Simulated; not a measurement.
# TaCo3: 5 runs along one coordinate

System: TaCo3 (4 atoms in the cell).
Method: DFT r2SCAN, scalar-relativistic, plane waves, PAW, spin-polarised.

The 5 runs differ only in the geometry, by an even scaling of the cell at fixed fractional positions. The structure derives from an entry of the Crystallography Open Database.

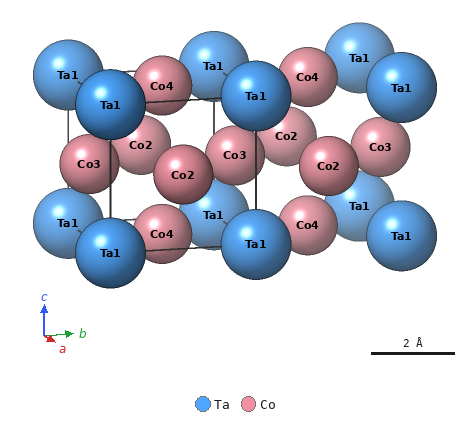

Figure 1. The structure of run 3 (spheres-only view of the cell of the calculation, repeated 1 × 2 × 1, seen slightly off an axis; atoms are numbered from 1 in the order of the input). An atom can appear more than once, as a periodic image.

**Input of run 3**
```yaml
crystal:
  lattice:
    - [3.67, 0.0, 0.0]
    - [0.0, 3.67, 0.0]
    - [0.0, 0.0, 3.67]
  atoms:
    - { symbol: Ta, position: [0.0, 0.0, 0.0], spin: -0.32 }
    - { symbol: Co, position: [0.0, 0.5, 0.5], spin: 0.93 }
    - { symbol: Co, position: [0.5, 0.0, 0.5], spin: 0.93 }
    - { symbol: Co, position: [0.5, 0.5, 0.0], spin: 0.93 }
basis:
  ecutwfc: 500
kpoints:
  mp_grid: { grid: [12, 12, 12] }
hamiltonian:
  xc: r2scan
scf:
  occupations: { method: gaussian, width: 0.1 }
output:
  forces: true
  stress: true
  eigenvalues: true
  populations: true
magnetization:
  spin_polarized: true
```

Command:
```bash
dft run input.yaml --threads 1 --pin off --max-ram 2560MiB --backend cpu --events-out ev --progress --plain --runs-dir out
```

Lattice vectors (Å) and fractional positions of run 3:
```
   3.670000    0.000000    0.000000
   0.000000    3.670000    0.000000
   0.000000    0.000000    3.670000
Ta  0.000000  0.000000  0.000000
Co  0.000000  0.500000  0.500000
Co  0.500000  0.000000  0.500000
Co  0.500000  0.500000  0.000000
```

Run 4 differs from it as follows:
```diff
-    - [3.67, 0.0, 0.0]
-    - [0.0, 3.67, 0.0]
-    - [0.0, 0.0, 3.67]
+    - [3.6897890432, 0.0, 0.0]
+    - [0.0, 3.6897890432, 0.0]
+    - [0.0, 0.0, 3.6897890432]
```

**Results, with one run withheld**

```csv
run,volume per atom (Å³),"free energy per atom, from the lowest run given (meV)",pressure (GPa)
1,11.492,0.94,8.20
2,12.203,0.00,−6.95
3,12.358,8.01,−9.63
4,12.559,?,?
5,13.033,69.94,−19.25
```

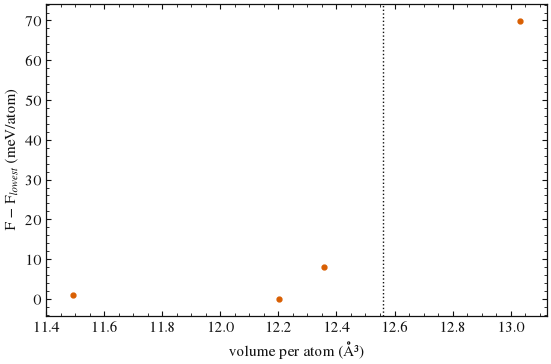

Figure 2. Free energy per atom of the runs given; the dotted line marks run 4.

Estimate the energy of run 4 from the others.

A quadratic polynomial in V^(−2/3) (the Birch–Murnaghan form), fitted to the 4 runs given, misses them by at most 0.03 meV per atom. With x = V^(−2/3) − 0.18817 Å⁻², it reads F = 2.2175 − 4696.2 x + 5.5383e+05 x² (meV per atom). At run 4 it gives 22.00 meV per atom, and the run itself gives 22.12. The slope of the fit gives a pressure −dF/dV of −12.78 GPa there, and the run prints −12.83 GPa. The two needn't agree exactly: the fit is approximate, and the printed stress carries an error of its own. The fit has its minimum at 11.848 Å³ per atom, where V d²F/dV² gives 246 GPa: the bulk modulus at this level, since symmetry fixes the shape and the positions.

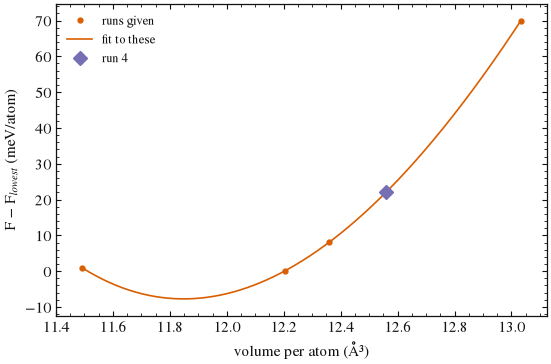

Figure 3. The fit and the withheld run.

**Output, shortened to warnings, some set-up lines, iterations and results (run 4)**
```
Basis set: ecut = 500 eV, 1309 PW (Γ), exchange–correlation on 108×108×108 points (64 copies of the dense FFT grid, shifted against one another)
Symmetry: 48 space group operations
k-points: 84 of 1728
Initial density: superposition of atomic densities (chi_scale 0.1, normalization cell)
[...]
SCF iter   1: F=—  HF=-25336.879389 eV  |F-HF|=—  |Δ(HF+E_count)|=         —  Δρ=5.47e-2 (↑3.91e-2 ↓5.47e-2)  dr2=2.47e0  dr2_τ=2.77e-2  dr2_m=6.20e-2  M=2.011 μB ∫|m|=3.045 …
SCF iter   2: F=—  HF=-25336.510740 eV  |F-HF|=—  |Δ(HF+E_count)|=   3.69e-1  Δρ=2.12e-2 (↑1.91e-2 ↓2.12e-2)  dr2=8.34e-1  dr2_τ=1.58e-2  dr2_m=1.51e-2  M=1.926 μB ∫|m|=3.251 …
SCF iter   3: F=—  HF=-25337.476616 eV  |F-HF|=—  |Δ(HF+E_count)|=   9.66e-1  Δρ=1.82e-2 (↑1.82e-2 ↓1.75e-2)  dr2=8.12e-1  dr2_τ=2.23e-3  dr2_m=4.26e-3  M=1.907 μB ∫|m|=3.338 …
SCF iter   4: F=—  HF=-25338.875147 eV  |F-HF|=—  |Δ(HF+E_count)|=    1.40e0  Δρ=1.27e-2 (↑1.23e-2 ↓1.27e-2)  dr2=5.38e-1  dr2_τ=1.08e-3  dr2_m=5.67e-4  M=1.866 μB ∫|m|=3.424 …
SCF iter   5: F=—  HF=-25339.022931 eV  |F-HF|=—  |Δ(HF+E_count)|=   1.48e-1  Δρ=7.53e-3 (↑7.21e-3 ↓7.53e-3)  dr2=9.42e-2  dr2_τ=2.25e-3  dr2_m=6.58e-4  M=1.830 μB ∫|m|=3.515 …
[... 10 lines ...]
SCF iter  16: F=—  HF=-25339.176855 eV  |F-HF|=—  |Δ(HF+E_count)|=   2.86e-7  Δρ=1.85e-5 (↑1.85e-5 ↓1.31e-5)  dr2=2.62e-7  dr2_τ=8.12e-9  dr2_m=7.44e-9  M=1.854 μB ∫|m|=3.619 …
SCF iter  17: F=—  HF=-25339.176856 eV  |F-HF|=—  |Δ(HF+E_count)|=   2.76e-7  Δρ=1.61e-5 (↑1.51e-5 ↓1.61e-5)  dr2=2.56e-7  dr2_τ=5.21e-9  dr2_m=3.80e-10  M=1.854 μB …
SCF iter  18: F=—  HF=-25339.176856 eV  |F-HF|=—  |Δ(HF+E_count)|=   2.75e-7  Δρ=5.75e-6 (↑5.66e-6 ↓5.75e-6)  dr2=2.55e-8  dr2_τ=4.21e-10  dr2_m=8.86e-10  M=1.854 μB …
SCF iter  19: F=-25339.176856 eV  HF=-25339.176856 eV  |F-HF|=3.06e-10  |Δ(HF+E_count)|=   3.57e-8  Δρ=2.27e-6 (↑1.58e-6 ↓2.27e-6)  dr2=5.30e-9  dr2_τ=1.93e-10  …
SCF 1 converged in 19 iterations: F = -25339.176856 eV  dr2 = 5.30e-9
this state was not tested for a lower state beside it, because the mixer in use, unlike msr1, does not test its closes by its own steps (another_mixer; see scf.mixing.algorithm and scf.lower_state_search)
SCF converged after 19 iterations
Magnetization: 1.8537 μB (32.9268 up, 31.0732 down)
Absolute magnetization: 3.6216 μB (∫|ρ↑−ρ↓|, with the PAW one-centre terms)
Spin contamination: 0.2586 ħ² per cell (⟨S²⟩ above its minimum at these occupations)
Per-site moments (μB) at R_I (Å): [(-0.34245422154930866, 1.0762433771077489), (0.8881903477810273, 1.0762433771077489), (0.8881903477810268, 1.0762433771077489), (0.888190347781026, 1.0762433771077489)]
Free energy (F): -25339.176856 eV
Harris-Foulkes:  -25339.176856 eV  (|F-HF|=3.06e-10)
Internal energy: -25339.162781 eV  (E = F + TS)
E sigma→0 (E₀):  -25339.169818 eV
Entropy (-TS):   -0.014075 eV (-3.519 meV/atom)
Fermi energy:    18.716867 eV
--- Per-component energies (eV) ---
  E_band       = -906.743711
  E_kinetic    = 1732.473871
  E_local      = -9611.957517  (includes V_loc(G=0)·N_el)
  E_nonlocal   = 1381.654449
  E_hartree    = 4046.350598
  E_xc         = -677.713987
  E_vxc        = -912.667395  (∫ρ·V_xc dr)
  E_paw        = -12994.455728  (= ΣΔE_a)
  E_vpaw       = -1644.497745  (= ΣTr[D̂ρ^β])
  E_aug_tail   = 0.000184  (compensation charges beyond the density's cutoff)
  E_vtau       = 55.544916  (kinetic-family band-sum trace: ∫τ·v_τ [+ j·A + Jᵃ·Aᵃ] dr)
  E_ewald      = -9213.872752
  E_core_change = -1.641899  (= ΣΔE_core)
  E_smearing   = -0.014075  (= −TS)
  E_closure    = -0.000000  (closes the sum)
  Σ components = -25339.176856   (vs F -25339.176856, Δ=0.00e0)
--- Forces (eV/Å), atoms counted from 1 ---
  atom   1  Ta    -0.00000000     0.00000000    -0.00000000
  atom   2  Co     0.00000000    -0.00000000     0.00000000
  atom   3  Co     0.00000000    -0.00000000     0.00000000
  atom   4  Co     0.00000000    -0.00000000    -0.00000000
  max |Σ_I F_I| component: 2.02e-28 eV/Å
--- Stress (GPa, compression-positive) ---
      -12.831890      -0.000000       0.000000
       -0.000000     -12.831890       0.000000
        0.000000       0.000000     -12.831890
  P = ⅓ Tr σ = -12.8319 GPa (-128.319 kbar)
--- Löwdin populations: 4 sites ---
  site symbol       q [e]    m [muB]
     0     Ta     12.9839    -0.6384
     1     Co     16.7465     0.8992
     2     Co     16.7465     0.8992
     3     Co     16.7465     0.8992
  spilling = 0.012133 (of n_electrons = 64.000000)
```

Notes: The electronic state found may not be the lowest one. The program warns: no lower state was ruled out. Spin–orbit coupling is left out, which matters for Ta.

Time and hardware: 5 timed runs behind this (r2SCAN single point; inputs of 4 atoms) took 82 s to 1.8 min of wall time each (median 98 s), on one thread of Arm Neoverse V1 or virtual AMD Turin (Zen 5). The hosts were shared, and the program was a development build.
